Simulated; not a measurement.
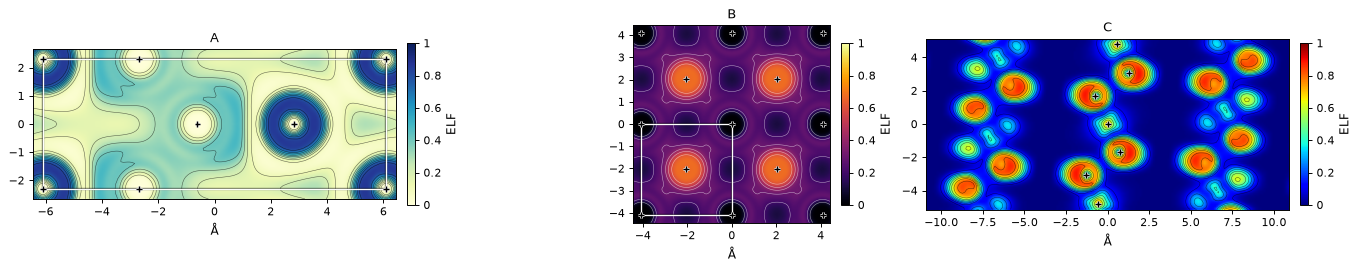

The electron localisation function of 3 systems, each on a plane through atoms (crosses mark nuclei in the plane).

All numbers below come from DFT PBEsol, scalar-relativistic, plane waves, PAW.

System 1: NiO₂, the (111) plane of the conventional cell. Space group R-3m; a structure from a database of computed crystals, not necessarily the ambient phase; computed without spin polarisation.

```cif
data_structure
_symmetry_space_group_name_H-M 'P 1'
_symmetry_Int_Tables_number 1
_cell_length_a 2.7834
_cell_length_b 2.7834
_cell_length_c 20.9387
_cell_angle_alpha 90.000
_cell_angle_beta 90.000
_cell_angle_gamma 120.000
_cell_volume 140.49
loop_
_atom_site_label
_atom_site_type_symbol
_atom_site_fract_x
_atom_site_fract_y
_atom_site_fract_z
_atom_site_occupancy
Ni1 Ni 0.00000 0.00000 0.00000 1
Ni2 Ni 0.66667 0.33333 0.33333 1
Ni3 Ni 0.33333 0.66667 0.66667 1
O1 O 0.33333 0.66667 0.28876 1
O2 O 0.00000 0.00000 0.62209 1
O3 O 0.66667 0.33333 0.95542 1
O4 O 0.33333 0.66667 0.04458 1
O5 O 0.00000 0.00000 0.37791 1
O6 O 0.66667 0.33333 0.71124 1
```

System 2: SnPt₃, the (010) plane of the conventional cell. Space group Pm-3m; changed on purpose from its base cell (volume × 1.06); computed pressure about −11 GPa in this cell.

```
Sn Pt
1.0
     4.08496    0.00000    0.00000
     0.00000    4.08496    0.00000
     0.00000    0.00000    4.08496
Sn Pt
1 3
Cartesian
  0.0000 0.0000 0.0000
  0.0000 2.0425 2.0425
  2.0425 0.0000 2.0425
  2.0425 2.0425 0.0000
```

System 3: SrPb, the (100) plane of the conventional cell. Space group Cmcm.

```
CELL_PARAMETERS angstrom
5.03274 0.00000 0.00000
0.00000 12.19618 0.00000
0.00000 0.00000 4.61015
ATOMIC_POSITIONS crystal
Sr 0.00000 0.13405 0.75000
Sr 0.50000 0.63405 0.75000
Sr 0.00000 0.86595 0.25000
Sr 0.50000 0.36595 0.25000
Pb 0.00000 0.41549 0.75000
Pb 0.50000 0.91549 0.75000
Pb 0.00000 0.58451 0.25000
Pb 0.50000 0.08451 0.25000
```

> Match each panel to its system.

Panel A is system 3, SrPb: the plane holds Sr and Pb. Pb–Pb (3.09 Å): the ELF is about 0.35 at the midpoint. Panel B is system 2, SnPt₃: the plane holds Sn and Pt. Sn–Pt (2.89 Å): the ELF is about 0.30 at the midpoint; no localised pair shows between them. Panel C is system 1, NiO₂: the plane holds Ni and O. Ni–O (1.86 Å): the ELF peaks at about 0.85 in the valence shell of O, 0.6 Å from its nucleus, and is about 0.30 at the midpoint.

Wall-clock times: PBEsol single point (2 runs, 3 to 4 atoms), 20 s to 2 min each on one thread of Intel Xeon at 2.5 GHz (Skylake/Cascade Lake); PBEsol cell relaxation (4 atoms), 5.7 min on one thread of Arm Neoverse V1. Launch command: `dft run input.yaml --threads 1 --pin off --max-ram 2560MiB --backend cpu --events-out ev --progress --plain --runs-dir out`. The times give a sense of scale, and aren't a controlled comparison. The hosts were shared, and the program was a development build.
